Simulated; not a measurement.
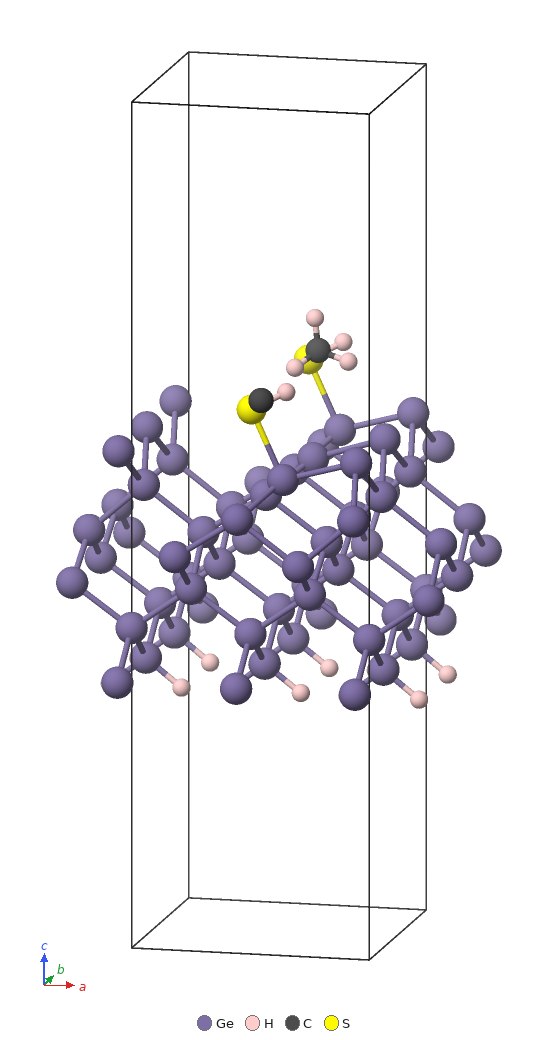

A ball-and-stick rendering, viewed from the side at a slight tilt. The wireframe shows the simulation cell. Bonded neighbours in the next cells are drawn too.

Ge24H12CS, a = 8.06 Å, b = 8.06 Å, c = 28.54 Å, α = 90.00°, β = 90.00°, γ = 90.00°.

The numbers come from an electronic-structure code, DFT PBE+D3(BJ), scalar-relativistic, plane waves, PAW, using E_cut = 420 eV, k-points on a 3×3×1 grid, Gaussian smearing of 0.1 eV, no spin polarisation.

**Does it come out as a metal, or with a gap?**

A semiconductor at this level, with a gap of 0.36 eV on the k-mesh (the true edges may lie between mesh points, so the gap can be somewhat smaller).

The initial geometry was a structure based on an entry of the Crystallography Open Database, from which, or from its relaxed cell, a slab was cut and an adsorbate added. The atoms were relaxed in a fixed cell with the program, DFT PBE+D3(BJ), scalar-relativistic, plane waves, PAW, but for twelve held in place.

Cost: the PBE+D3(BJ) relaxation behind this (38 atoms in its input) took 37 min of wall time on 8 threads of Intel Xeon Platinum 8259CL (Skylake/Cascade Lake), with a peak memory of 7.8 GiB. The host was shared with other jobs. The program was a development build.
